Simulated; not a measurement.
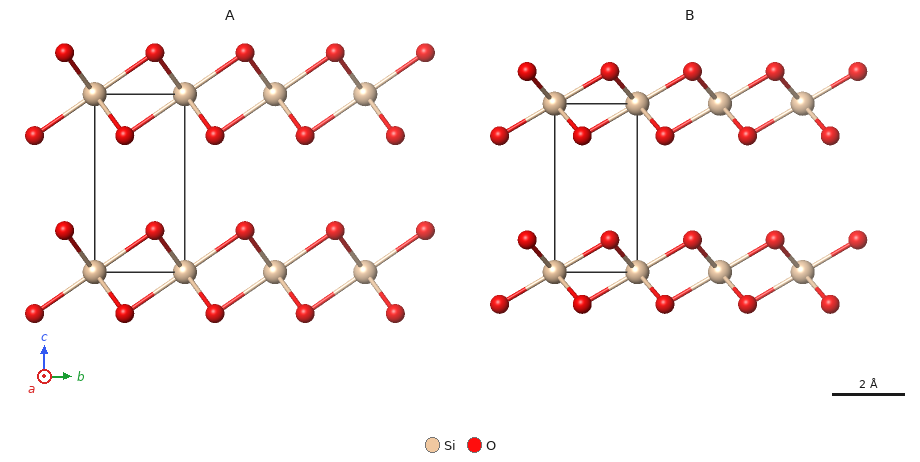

Two geometries of crystalline SiO2 (a generated structure, set up in P-3m1) (coarse preliminary run), drawn at one scale. One is the start of a relaxation, the other its converged end. The picture is a ball-and-stick view of the cell of the calculation, repeated 1 × 3 × 1 with one cell outlined, seen along the a axis.

Method: DFT r2SCAN, scalar-relativistic, plane waves, PAW. Set-up: plane-wave cutoff 500 eV; k-point mesh 6 × 6 × 4; occupations gaussian; smearing width 0.1 eV; no spin polarisation; cell and atoms relaxed; force threshold 0.05 eV/Å; at most 60 steps.

### Which of the two is the end point?

Structure B is the relaxed one. Case: S → O, Sn → Si on all its sites, cell and atoms relaxed. The largest moves relative to the cell, 0.20 Å, are those of O atoms. Si stays in place. The volume changes by −20.5 %, with a = b 2.918 → 2.674 Å (−8.4 %), c 4.985 → 4.719 Å (−5.3 %). Among the contacts that change: O–Si 2.046 → 1.788 Å. Bond angles that change, for instance: O–Si–O 91.0° → 96.8°, Si–O–Si 91.0° → 96.8°, O–Si–O 89.0° → 83.2°. The space group stays P-3m1 (No. 164). After 5 accepted moves (6 points after the start) the energy has fallen by 920 meV per atom. Largest force component: 5.4 eV/Å at the start, 0.0077 eV/Å at the end. Pressure: −45.68 GPa at the start and −0.06 GPa at the end. At 1 point the geometry stayed and the basis and grid were re-selected for the new cell (energy shift of 1.8 meV per atom at most each time). Cost: 15 s on 1 thread of Intel(R) Xeon(R) Processor @ 2.70GHz (shared host), peak memory 0.42 GiB.
